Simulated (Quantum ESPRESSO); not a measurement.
**Electronic-structure run of GdO (part 2 of 2)**

The same run, continued: GdO (F-43m, 2 atoms in the cell); Kohn-Sham DFT of a periodic cell, PBEsol, SSSP 1.3 efficiency PBE, spin-polarised (Quantum ESPRESSO 7.5); cutoff 748.31 eV, 9×9×9 k-mesh, fermi-dirac of 0.05 eV, collinear spins. The structure derives from an entry of the Crystallography Open Database.

Geometry of the input (Å; fractional positions):
```
0.0000  2.7000  2.7000
2.7000  0.0000  2.7000
2.7000  2.7000  0.0000
Gd 0.0000  0.0000  0.0000
O  0.7500  0.7500  0.7500
```

**What the program printed, continued**
```
          k = 0.1571 0.0000-0.0000 (  1848 PWs)   bands (ev):

   -33.1949 -10.6267 -10.4997 -10.4997  -6.8757   6.2295   6.4960   6.4960
     7.6954   7.7379   7.7379   7.7506   7.8323   7.9212   7.9212  10.7826
    14.1102  14.9821  16.9438  16.9438  16.9504  22.5779

          k = 0.2357 0.0786-0.0786 (  1838 PWs)   bands (ev):

   -33.1859 -10.8506 -10.5271 -10.5231  -6.6653   6.1462   6.5943   6.6088
     7.7139   7.7140   7.7453   7.7480   7.7893   7.9703   7.9709  11.5964
    13.6173  14.9775  16.4289  17.1520  17.3901  21.3214

          k = 0.3143 0.1571-0.1571 (  1842 PWs)   bands (ev):

   -33.1735 -11.1247 -10.5592 -10.5544  -6.4251   6.2496   6.7122   6.7255
     7.6955   7.7025   7.7426   7.7480   7.8208   7.9930   8.0048  12.3994
    13.5176  14.9508  15.9382  17.1795  17.5821  20.0631

          k = 0.3928 0.2357-0.2357 (  1825 PWs)   bands (ev):

   -33.1635 -11.3202 -10.5971 -10.5688  -6.2629   6.4713   6.7925   6.8201
     7.6701   7.7076   7.7201   7.7472   7.8896   7.9997   8.0096  12.5342
    13.8292  14.9406  15.7904  16.9906  17.5256  19.7457

          k =-0.2357-0.3928 0.3928 (  1835 PWs)   bands (ev):

   -33.1607 -11.3714 -10.6184 -10.5639  -6.2207   6.5943   6.7812   6.8471
     7.6572   7.7125   7.7166   7.7487   7.8874   8.0137   8.0180  12.4559
    14.2304  14.6024  15.7642  17.1154  17.3589  19.8837

          k =-0.1571-0.3143 0.3143 (  1839 PWs)   bands (ev):

   -33.1664 -11.2645 -10.6119 -10.5418  -6.3060   6.4843   6.6984   6.7895
     7.6781   7.7097   7.7192   7.7526   7.8754   7.9578   8.0265  12.5396
    14.1219  14.4290  15.7378  17.3257  17.4682  19.7438

          k =-0.0786-0.2357 0.2357 (  1840 PWs)   bands (ev):

   -33.1778 -11.0343 -10.5782 -10.5127  -6.5038   6.2853   6.5806   6.6967
     7.6929   7.7136   7.7545   7.7546   7.7985   7.9474   8.0122  12.1563
    13.9201  14.4649  15.9958  17.2759  17.6278  20.3371

          k =-0.0000-0.1571 0.1571 (  1843 PWs)   bands (ev):

   -33.1896 -10.7706 -10.5278 -10.4902  -6.7507   6.2427   6.4793   6.5676
     7.7092   7.7284   7.7310   7.7572   7.8021   7.9324   7.9590  11.2597
    14.1316  14.6278  16.4548  17.0459  17.4539  21.4783

          k = 0.3143 0.0000-0.0000 (  1820 PWs)   bands (ev):

   -33.1798 -10.9552 -10.5598 -10.5598  -6.5340   5.9787   6.7363   6.7363
     7.7103   7.7103   7.7221   7.7648   7.7815   8.0239   8.0239  12.1101
    12.9236  15.4042  16.8123  17.1190  17.1190  22.4076

          k = 0.3928 0.0786-0.0786 (  1836 PWs)   bands (ev):

   -33.1697 -11.1476 -10.6054 -10.5910  -6.3431   5.9910   6.8651   6.8669
     7.6965   7.6978   7.7174   7.7555   7.8251   8.0635   8.0771  12.3076
    13.0617  15.5315  16.4336  17.1465  17.4512  21.2030

          k = 0.4714 0.1571-0.1571 (  1829 PWs)   bands (ev):

   -33.1603 -11.3025 -10.6738 -10.6063  -6.1828   6.1892   6.9352   6.9639
     7.6801   7.6957   7.7197   7.7378   7.8594   8.0990   8.1029  12.1755
    13.3437  15.3817  16.4795  17.0959  17.8767  20.2902

          k =-0.1571-0.4714 0.4714 (  1828 PWs)   bands (ev):

   -33.1560 -11.3584 -10.7341 -10.5988  -6.1116   6.4266   6.9176   6.9790
     7.6691   7.6983   7.7239   7.7274   7.8198   8.1068   8.1714  11.9739
    13.6699  14.8213  16.5727  17.2937  18.1972  20.0783

          k =-0.0786-0.3928 0.3928 (  1824 PWs)   bands (ev):

   -33.1588 -11.3080 -10.7449 -10.5719  -6.1545   6.5171   6.8218   6.8956
     7.6729   7.7005   7.7251   7.7371   7.8128   8.0905   8.1001  12.1666
    14.0841  14.1837  16.2644  17.5930  18.0009  20.2196

          k =-0.0000-0.3143 0.3143 (  1845 PWs)   bands (ev):

   -33.1674 -11.1840 -10.6840 -10.5379  -6.3033   6.3911   6.6900   6.8145
     7.6779   7.7066   7.7433   7.7444   7.8581   7.9373   8.0698  12.4906
    13.8381  14.3199  15.8911  17.6154  17.7237  20.3694

          k = 0.4714 0.0000-0.0000 (  1832 PWs)   bands (ev):

   -33.1627 -11.2665 -10.6273 -10.6273  -6.2212   5.8682   7.0054   7.0054
     7.6913   7.7010   7.7010   7.7414   7.8569   8.1567   8.1567  11.8499
    13.4214  15.9486  16.9272  17.1232  17.1232  22.6158

          k = 0.5500 0.0786-0.0786 (  1819 PWs)   bands (ev):

   -33.1555 -11.3695 -10.6806 -10.6465  -6.1045   5.9469   7.0822   7.0928
     7.6813   7.6940   7.7061   7.7356   7.8775   8.2056   8.2179  11.6925
    13.3957  15.9238  16.9990  17.1274  17.8895  21.5085

          k =-0.0786-0.5500 0.5500 (  1830 PWs)   bands (ev):

   -33.1517 -11.3924 -10.7655 -10.6400  -6.0347   6.1740   7.0669   7.1055
     7.6805   7.6856   7.7160   7.7330   7.8126   8.2060   8.3159  11.5503
    13.3670  15.3210  17.1288  17.3649  18.9279  20.6568

          k =-0.0000-0.4714 0.4714 (  1820 PWs)   bands (ev):

   -33.1530 -11.3513 -10.8117 -10.6106  -6.0488   6.4133   6.9665   7.0215
     7.6820   7.6875   7.7255   7.7267   7.7657   8.1662   8.2870  11.6222
    13.6928  14.6250  16.9759  17.5718  18.6393  20.8021

          k = 0.6285 0.0000-0.0000 (  1800 PWs)   bands (ev):

   -33.1514 -11.4452 -10.6708 -10.6708  -6.0492   5.8522   7.1668   7.1668
     7.6721   7.7044   7.7044   7.7247   7.9200   8.2734   8.2734  11.5180
    13.3654  16.3562  16.9763  16.9763  18.6668  21.6469

          k =-0.0000-0.6285 0.6285 (  1808 PWs)   bands (ev):

   -33.1499 -11.4498 -10.7104 -10.6682  -6.0196   5.9444   7.1610   7.1732
     7.6715   7.6985   7.7086   7.7275   7.8849   8.2725   8.3224  11.4828
    13.2595  15.9828  17.0579  17.1911  19.6411  20.6122

          k = 0.3143 0.1571-0.0000 (  1839 PWs)   bands (ev):

   -33.1763 -11.0355 -10.5972 -10.5373  -6.4677   6.1221   6.6941   6.7566
     7.6926   7.7100   7.7363   7.7659   7.8010   7.9753   8.0383  12.2900
    13.2256  15.0384  16.2165  17.2546  17.5601  20.9178

          k = 0.3928 0.2357-0.0786 (  1830 PWs)   bands (ev):

   -33.1654 -11.2267 -10.6633 -10.5651  -6.2702   6.2800   6.7924   6.8721
     7.6806   7.7020   7.7306   7.7426   7.8610   7.9827   8.0848  12.4831
    13.3615  14.9934  16.0495  17.3438  17.7503  20.2653

          k =-0.2357-0.3928 0.5500 (  1822 PWs)   bands (ev):

   -33.1583 -11.3432 -10.7007 -10.5876  -6.1546   6.4853   6.8127   6.9584
     7.6682   7.7026   7.7215   7.7328   7.8411   8.0569   8.1231  12.2121
    13.6360  14.8444  16.3190  17.1980  17.9983  19.9974

          k = 0.4714 0.1571-0.0000 (  1832 PWs)   bands (ev):

   -33.1611 -11.2774 -10.6722 -10.6145  -6.1915   6.0461   6.9468   7.0042
     7.6863   7.6957   7.7080   7.7463   7.8573   8.0887   8.1628  12.0576
    13.2832  15.6090  16.5753  17.2234  17.6771  21.1855

          k =-0.1571-0.4714 0.6285 (  1829 PWs)   bands (ev):

   -33.1545 -11.3525 -10.7456 -10.6343  -6.0773   6.2568   6.9374   7.0882
     7.6814   7.6886   7.7105   7.7398   7.8167   8.1527   8.2413  11.8330
    13.2384  15.3744  16.8980  17.2857  18.4030  20.6484

          k =-0.0786-0.3928 0.5500 (  1829 PWs)   bands (ev):

   -33.1530 -11.3550 -10.7919 -10.6270  -6.0484   6.4622   6.8433   7.0891
     7.6795   7.6890   7.7153   7.7325   7.7759   8.1610   8.2840  11.7063
    13.3661  15.0100  16.9341  17.4410  18.7201  20.4884

          k =-0.0000-0.3143 0.4714 (  1827 PWs)   bands (ev):

   -33.1573 -11.3059 -10.7639 -10.5968  -6.1214   6.4300   6.8118   7.0021
     7.6784   7.6934   7.7206   7.7396   7.8048   8.0915   8.1803  12.0769
    13.3894  14.8927  16.5530  17.4744  18.1877  20.6519

          k =-0.0786-0.5500 0.7071 (  1825 PWs)   bands (ev):

   -33.1512 -11.4153 -10.7179 -10.6710  -6.0320   6.0343   7.0854   7.1643
     7.6752   7.6971   7.7037   7.7346   7.8519   8.2584   8.2928  11.5557
    13.2138  15.8702  16.8449  17.4552  18.9531  21.2265

          k =-0.0000-0.4714 0.6285 (  1815 PWs)   bands (ev):

   -33.1502 -11.3940 -10.7812 -10.6639  -6.0041   6.2544   6.9851   7.1641
     7.6771   7.6919   7.7101   7.7365   7.7825   8.2490   8.3511  11.4726
    13.1748  15.4694  16.8640  17.7030  19.6174  20.6812

          k =-0.0786-0.3928 0.7071 (  1822 PWs)   bands (ev):

   -33.1507 -11.3692 -10.7946 -10.6690  -6.0054   6.4292   6.8327   7.1614
     7.6792   7.6924   7.7068   7.7421   7.7564   8.2444   8.3305  11.5526
    13.0522  15.4784  16.7395  17.7923  19.3629  20.8713

 ------ SPIN DOWN ----------

          k = 0.0000 0.0000 0.0000 (  1837 PWs)   bands (ev):

   -30.0828  -8.1202  -8.1202  -8.1202  -6.9909   6.7465   6.7465   6.7465
    10.8512  12.8046  12.8046  12.8046  12.9950  12.9950  12.9950  13.2644
    15.9702  15.9702  18.0760  18.0760  18.0760  24.6947

          k = 0.0786 0.0786-0.0786 (  1847 PWs)   bands (ev):

   -30.0768  -8.4388  -8.1321  -8.1321  -6.6941   6.6989   6.7982   6.7982
    11.2064  12.7907  12.8095  12.8095  12.9898  12.9898  12.9957  13.3385
    15.7823  15.7823  17.8202  18.3098  18.3098  23.2466

          k = 0.1571 0.1571-0.1571 (  1850 PWs)   bands (ev):

   -30.0617  -8.9558  -8.1620  -8.1620  -6.2397   6.7074   6.9236   6.9236
    11.8939  12.7559  12.8208  12.8208  12.9699  12.9699  12.9977  13.6350
    15.5564  15.5564  17.2647  18.6030  18.6030  21.6822

          k = 0.2357 0.2357-0.2357 (  1853 PWs)   bands (ev):

   -30.0444  -9.3748  -8.1955  -8.1955  -5.9044   6.8987   7.0554   7.0554
    12.3169  12.7179  12.8305  12.8305  12.9370  12.9370  12.9999  14.1093
    15.5908  15.5908  16.6946  18.5668  18.5668  20.8467

          k = 0.3143 0.3143-0.3143 (  1841 PWs)   bands (ev):

   -30.0331  -9.6026  -8.2172  -8.2172  -5.7381   7.1249   7.1343   7.1343
    12.4653  12.6902  12.8329  12.8329  12.9132  12.9132  13.0014  14.2960
    15.7870  15.7870  16.3244  18.3279  18.3279  21.0897

          k = 0.1571 0.0000-0.0000 (  1848 PWs)   bands (ev):

   -30.0748  -8.4993  -8.1511  -8.1511  -6.6106   6.5987   6.8600   6.8600
    11.3202  12.7885  12.8095  12.8095  12.9656  13.0041  13.0041  13.3694
    15.2996  16.1459  18.1611  18.1768  18.1768  23.6318

          k = 0.2357 0.0786-0.0786 (  1838 PWs)   bands (ev):

   -30.0628  -8.8934  -8.1862  -8.1826  -6.2457   6.5408   6.9835   6.9988
    11.8739  12.7594  12.8170  12.8192  12.9373  13.0015  13.0096  13.6192
    14.8426  16.1635  17.6648  18.3928  18.5936  22.3969

          k = 0.3143 0.1571-0.1571 (  1842 PWs)   bands (ev):

   -30.0462  -9.2971  -8.2309  -8.2208  -5.8996   6.6678   7.1238   7.1413
    12.3075  12.7210  12.8258  12.8317  12.9095  12.9715  13.0106  14.0848
    14.7173  16.1273  17.1365  18.4681  18.8069  21.2368

          k = 0.3928 0.2357-0.2357 (  1825 PWs)   bands (ev):

   -30.0329  -9.5612  -8.2807  -8.2390  -5.6876   6.9071   7.2197   7.2381
    12.4783  12.6958  12.8280  12.8366  12.8970  12.9319  13.0103  14.2302
    14.9377  16.0740  16.9214  18.3473  18.7996  21.0246

          k =-0.2357-0.3928 0.3928 (  1835 PWs)   bands (ev):

   -30.0291  -9.6288  -8.3082  -8.2325  -5.6343   7.0543   7.2067   7.2467
    12.5152  12.6886  12.8284  12.8348  12.9064  12.9068  13.0112  14.1548
    15.2983  15.7498  16.9006  18.4507  18.6781  21.1964

          k =-0.1571-0.3143 0.3143 (  1839 PWs)   bands (ev):

   -30.0367  -9.4886  -8.2990  -8.2043  -5.7424   6.9456   7.1120   7.1776
    12.4365  12.7029  12.8314  12.8342  12.9038  12.9323  13.0146  14.1976
    15.3091  15.5451  16.9071  18.6423  18.7269  20.9890

          k =-0.0786-0.2357 0.2357 (  1840 PWs)   bands (ev):

   -30.0520  -9.1696  -8.2539  -8.1673  -6.0084   6.7175   6.9711   7.0886
    12.1875  12.7337  12.8252  12.8278  12.9294  12.9617  13.0193  13.9022
    15.1150  15.6768  17.2148  18.5449  18.8358  21.4731

          k =-0.0000-0.1571 0.1571 (  1843 PWs)   bands (ev):

   -30.0678  -8.7552  -8.1877  -8.1386  -6.3865   6.6415   6.8447   6.9430
    11.6603  12.7703  12.8141  12.8177  12.9641  12.9805  13.0128  13.4961
    15.3134  15.8281  17.6954  18.2854  18.6528  22.5358

          k = 0.3143 0.0000-0.0000 (  1820 PWs)   bands (ev):

   -30.0547  -9.0729  -8.2281  -8.2281  -6.0416   6.3686   7.1619   7.1619
    12.1563  12.7392  12.8198  12.8198  12.9011  13.0196  13.0196  13.8871
    14.1774  16.6122  17.9666  18.3815  18.3815  23.4654

          k = 0.3928 0.0786-0.0786 (  1836 PWs)   bands (ev):

   -30.0412  -9.3530  -8.2878  -8.2678  -5.7746   6.3849   7.3286   7.3314
    12.4209  12.7015  12.8250  12.8300  12.8728  13.0047  13.0212  13.8863
    14.3299  16.7415  17.6093  18.4599  18.7051  22.3287

          k = 0.4714 0.1571-0.1571 (  1829 PWs)   bands (ev):

   -30.0286  -9.5688  -8.3762  -8.2870  -5.5610   6.5926   7.4249   7.4336
    12.5462  12.6864  12.8206  12.8386  12.8691  12.9658  13.0199  13.8460
    14.4746  16.5593  17.6488  18.4711  19.1578  21.4792

          k =-0.1571-0.4714 0.4714 (  1828 PWs)   bands (ev):

   -30.0228  -9.6504  -8.4509  -8.2772  -5.4666   6.8544   7.4037   7.4200
    12.5886  12.6973  12.8166  12.8319  12.8866  12.9307  13.0218  13.6800
    14.7583  16.0111  17.7584  18.6409  19.4915  21.3181

          k =-0.0786-0.3928 0.3928 (  1824 PWs)   bands (ev):

   -30.0266  -9.5872  -8.4618  -8.2428  -5.5207   6.9950   7.2675   7.2826
    12.5594  12.6912  12.8231  12.8358  12.8922  12.9122  13.0287  13.8479
    15.1681  15.3944  17.4574  18.8695  19.3420  21.4330

          k =-0.0000-0.3143 0.3143 (  1845 PWs)   bands (ev):

   -30.0381  -9.4078  -8.3863  -8.1994  -5.7205   6.8559   7.1138   7.1887
    12.4381  12.7040  12.8297  12.8371  12.8917  12.9390  13.0337  14.1167
    15.0456  15.4710  17.0931  18.9457  18.9485  21.5310

          k = 0.4714 0.0000-0.0000 (  1832 PWs)   bands (ev):

   -30.0318  -9.5193  -8.3141  -8.3141  -5.6140   6.2469   7.5358   7.5358
    12.5356  12.6638  12.8297  12.8297  12.8403  13.0205  13.0205  13.4678
    14.6189  17.2003  18.0583  18.4722  18.4722  23.7396

          k = 0.5500 0.0786-0.0786 (  1819 PWs)   bands (ev):

   -30.0222  -9.6626  -8.3819  -8.3383  -5.4605   6.3211   7.6556   7.6573
    12.6077  12.6550  12.8144  12.8361  12.8443  13.0043  13.0162  13.4070
    14.4862  17.1699  18.2924  18.5280  19.1282  22.6269

          k =-0.0786-0.5500 0.5500 (  1830 PWs)   bands (ev):

   -30.0171  -9.7102  -8.4848  -8.3298  -5.3622   6.5607   7.6354   7.6433
    12.6396  12.6954  12.8054  12.8252  12.8637  13.0099  13.0181  13.2917
    14.4151  16.5650  18.4382  18.7459  20.1448  21.8426

          k =-0.0000-0.4714 0.4714 (  1820 PWs)   bands (ev):

   -30.0189  -9.6690  -8.5363  -8.2923  -5.3754   6.8357   7.4801   7.4882
    12.6384  12.7051  12.8109  12.8110  12.8881  12.9465  13.0259  13.3580
    14.7620  15.8590  18.2317  18.8949  19.8940  22.0149

          k = 0.6285 0.0000-0.0000 (  1800 PWs)   bands (ev):

   -30.0167  -9.7566  -8.3692  -8.3692  -5.3965   6.2109   7.8022   7.8022
    12.6339  12.6491  12.8061  12.8358  12.8358  13.0081  13.0081  13.3202
    14.3652  17.6361  18.4153  18.4153  19.8318  22.8923

          k =-0.0000-0.6285 0.6285 (  1808 PWs)   bands (ev):

   -30.0147  -9.7703  -8.4189  -8.3659  -5.3531   6.3067   7.7938   7.7966
    12.6473  12.6688  12.8009  12.8347  12.8448  13.0089  13.0195  13.3008
    14.2347  17.2693  18.4725  18.6116  20.8168  21.8496

          k = 0.3143 0.1571-0.0000 (  1839 PWs)   bands (ev):

   -30.0500  -9.1865  -8.2769  -8.1997  -5.9489   6.5293   7.1172   7.1684
    12.2524  12.7277  12.8235  12.8280  12.9041  12.9846  13.0255  13.9960
    14.4514  16.2363  17.4262  18.5329  18.7735  22.0301

          k = 0.3928 0.2357-0.0786 (  1830 PWs)   bands (ev):

   -30.0354  -9.4618  -8.3622  -8.2349  -5.6778   6.7062   7.2200   7.3132
    12.4740  12.6979  12.8262  12.8385  12.8822  12.9540  13.0243  14.1914
    14.4663  16.1557  17.2450  18.6461  19.0275  21.4487

          k =-0.2357-0.3928 0.5500 (  1822 PWs)   bands (ev):

   -30.0259  -9.6202  -8.4113  -8.2632  -5.5267   6.9468   7.2008   7.4312
    12.5596  12.6928  12.8208  12.8360  12.8927  12.9218  13.0188  13.9324
    14.7148  16.0027  17.4928  18.5277  19.3079  21.2483

          k = 0.4714 0.1571-0.0000 (  1832 PWs)   bands (ev):

   -30.0297  -9.5408  -8.3712  -8.2982  -5.5697   6.4389   7.4246   7.5301
    12.5502  12.6743  12.8218  12.8375  12.8572  12.9882  13.0197  13.7048
    14.4448  16.8114  17.7819  18.5467  18.9870  22.3161

          k =-0.1571-0.4714 0.6285 (  1829 PWs)   bands (ev):

   -30.0209  -9.6561  -8.4608  -8.3232  -5.4153   6.6658   7.3856   7.6570
    12.6194  12.6820  12.8107  12.8314  12.8761  12.9718  13.0127  13.6062
    14.2851  16.5655  18.1570  18.6204  19.6990  21.8183

          k =-0.0786-0.3928 0.5500 (  1829 PWs)   bands (ev):

   -30.0189  -9.6708  -8.5141  -8.3138  -5.3742   6.9233   7.2246   7.6515
    12.6344  12.7030  12.8083  12.8185  12.8999  12.9497  13.0133  13.4799
    14.4223  16.2011  18.2017  18.7543  19.9963  21.7014

          k =-0.0000-0.3143 0.4714 (  1827 PWs)   bands (ev):

   -30.0246  -9.5971  -8.4814  -8.2752  -5.4713   6.8980   7.1822   7.5123
    12.5902  12.6837  12.8177  12.8340  12.8869  12.9324  13.0224  13.8341
    14.4575  16.0624  17.7633  18.7641  19.5242  21.8274

          k =-0.0786-0.5500 0.7071 (  1825 PWs)   bands (ev):

   -30.0165  -9.7321  -8.4271  -8.3700  -5.3629   6.4083   7.6324   7.7999
    12.6521  12.6615  12.8035  12.8309  12.8577  13.0010  13.0272  13.3535
    14.2203  17.1058  18.2347  18.8514  20.1606  22.3887

          k =-0.0000-0.4714 0.6285 (  1815 PWs)   bands (ev):

   -30.0151  -9.7223  -8.5009  -8.3609  -5.3178   6.6534   7.4613   7.7945
    12.6601  12.6992  12.8013  12.8158  12.8801  12.9990  13.0760  13.2289
    14.1902  16.6820  18.2249  19.0795  20.7786  21.9374

          k =-0.0786-0.3928 0.7071 (  1822 PWs)   bands (ev):

   -30.0158  -9.6989  -8.5139  -8.3680  -5.3143   6.8925   7.2002   7.7959
    12.6686  12.6918  12.8017  12.8144  12.9002  12.9876  13.0425  13.3839
    14.0363  16.6486  18.0878  19.1479  20.5737  22.0552

     the Fermi energy is    12.3685 ev

!    total energy              =    -717.81120120 Ry
     total all-electron energy =      -826.658094 Ry
     estimated scf accuracy    <          2.2E-10 Ry
     smearing contrib. (-TS)   =      -0.00112056 Ry
     internal energy E=F+TS    =    -717.81008065 Ry

     The total energy is F=E-TS. E is the sum of the following terms:
     one-electron contribution =    -115.36642649 Ry
     hartree contribution      =      74.35161324 Ry
     xc contribution           =     -30.79662668 Ry
     ewald contribution        =    -178.72161791 Ry
     one-center paw contrib.   =    -467.27702279 Ry

     total magnetization       =     7.55 Bohr mag/cell
     absolute magnetization    =     7.60 Bohr mag/cell

     convergence has been achieved in  17 iterations

     Forces acting on atoms (cartesian axes, Ry/au):

     atom    1 type  1   force =     0.00000000    0.00000000    0.00000000
     atom    2 type  2   force =     0.00000000    0.00000000   -0.00000000

     Total force =     0.000000     Total SCF correction =     0.000000

     Computing stress (Cartesian axis) and pressure

          total   stress  (Ry/bohr**3)                   (kbar)     P=      -42.28
  -0.00028739  -0.00000000   0.00000000          -42.28       -0.00        0.00
   0.00000000  -0.00028739   0.00000000            0.00      -42.28        0.00
   0.00000000   0.00000000  -0.00028739            0.00        0.00      -42.28

=------------------------------------------------------------------------------=
   JOB DONE.
=------------------------------------------------------------------------------=
```

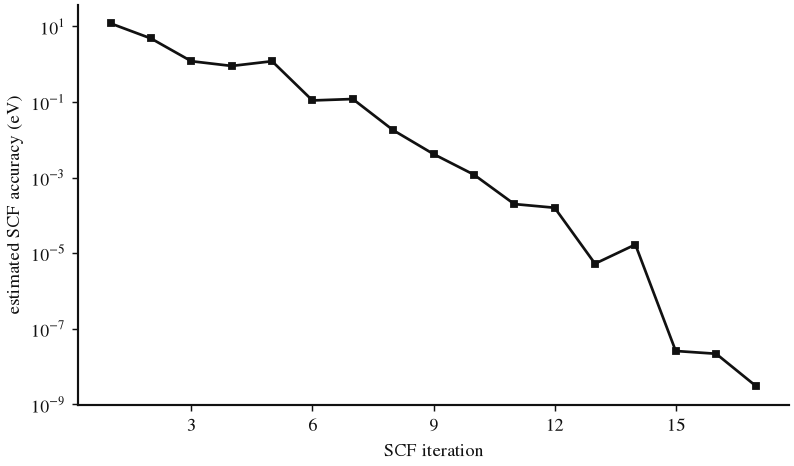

*Convergence of the self-consistent field: estimated SCF accuracy against the iteration.*

The field takes 17 iterations in all.

**Summary**

- outcome: converged
- space group (tolerance 0.01 Å): F-43m (216)
- electrons treated: 24
- free energy: −9766.3189 eV
- Fermi energy: 12.369 eV
- gap on the k-point mesh: none (metallic)
- net moment of the cell: 7.55 μB
- integrated absolute moment: 7.60 μB
- pressure: −4.23 GPa
- largest force (length of the vector): under 0.001 eV/Å
- wall time: 1.8 min (CPU time 3.6 min)
- peak memory: 0.58 GiB

Further notes kept with the run: potentials made for another functional. Points of doubt noted for this run: potentials made for another functional.

Hardware used: 2 MPI ranks of Arm Neoverse V2. The host was shared with other jobs.
